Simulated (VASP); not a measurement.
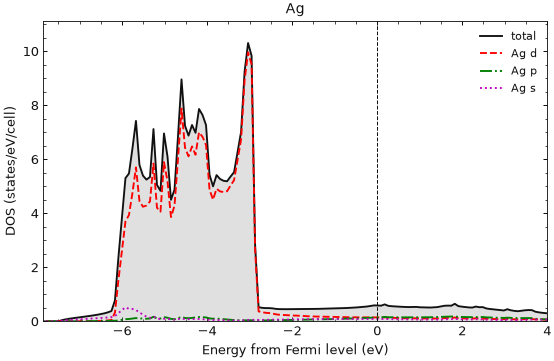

Density of states. Energies are counted from the Fermi level. The partial curves are projected inside the PAW spheres; the rest of the total lies in parts that aren't drawn and between the spheres.

The material is hcp Ag, space group P6_3/mmc, 2 atoms in the cell; a = 2.930 Å, c = 4.790 Å (hexagonal axes).

VASP 6.6.1; PBE, VASP PAW PBE potentials, release 64 (Ag), no spin polarisation, no spin-orbit coupling, 14×14×8 k mesh in the self-consistent step, 520 eV cutoff, Fermi-Dirac smearing of 0.05 eV.

**What is the density of states at the Fermi level?**

It is a metal. The density of states at the Fermi level is about 0.59 per eV and cell (mean within 0.25 eV), or 0.29 per atom.

**Which states dominate at the Fermi level?**

By projected weight, the states within 0.3 eV of the Fermi level are Ag p (38 %), Ag d (38 %) and Ag s (23 %).

The density of states was taken on a 21×21×12 mesh with the tetrahedron method. This isn't the form of Ag at room conditions, which is fcc.

The VASP run behind this (2 atoms in its input) took 1.8 min (wall time) on one MPI rank of Intel Xeon Platinum 8259CL (Skylake/Cascade Lake). Command: `mpirun -np 1 vasp_std > vasp.out`. The host was shared with other jobs, which can slow a run.
